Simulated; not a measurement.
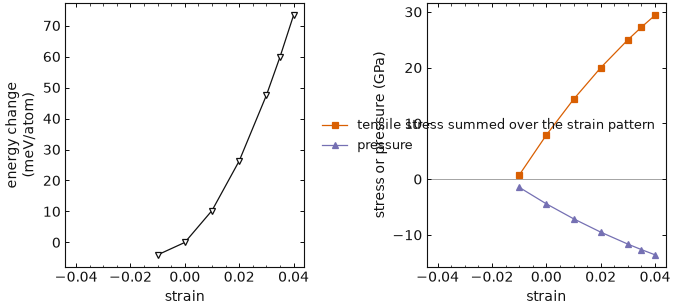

The picture above shows the energy change, tensile stress summed over the strain pattern and pressure against strain for TiSi, space group Amm2 (No. 38).

The given structure:
```
CELL_PARAMETERS angstrom
3.79895 0.00000 0.00000
0.00000 1.80670 2.13948
0.00000 -1.80670 2.13948
ATOMIC_POSITIONS crystal
Ti 0.00000 0.04484 0.04484
Si 0.50000 0.55666 0.55666
```

Method: homogeneous strain of a crystal along one Voigt pattern with engineering shear, fractional coordinates fixed, by plane-wave density functional theory with PAW datasets, free energies less that of the undisturbed cell, pressure positive in compression; scalar-relativistic. Level: PBEsol, no spin polarisation.

```json
{"setting": "wave cutoff", "value": "420 eV"}
{"setting": "k mesh", "value": "12×18×18"}
{"setting": "occupations", "value": "Gaussian"}
{"setting": "smearing width", "value": "0.15 eV"}
{"setting": "k shift", "value": "(0, 0, 0) (mesh steps)"}
{"setting": "start", "value": "as given"}
{"setting": "strain pattern", "value": "(1, 1, 0, 0, 0, 0) (xx yy zz yz xz xy with engineering shear)"}
```

The points at strain −0.040, −0.030 and −0.020 are left out of the plot. What values does the calculation give there?

```tsv
strain	energy change (meV/atom)	tensile stress summed over the strain pattern (GPa)	pressure (GPa)
-0.040	28.09	-26.2	9.5
-0.030	9.36	-16.3	5.5
-0.020	-1.10	-7.3	1.8
```

Limits of the calculation: reference crystal is not relaxed.

Cost: 10 of the runs behind this (PBEsol single point; inputs of 2 atoms) needed 9.2 to 26 s of wall time each (median 11 s), on one thread of AMD EPYC 7R43 (Zen 3) or Intel Xeon 6975P-C (Granite Rapids). Launch command: `dft run input.yaml --threads 1 --pin off --max-ram 2560MiB --backend cpu --events-out ev --progress --plain --runs-dir out`. The hosts were shared, so the times are rough. The program was a development build.
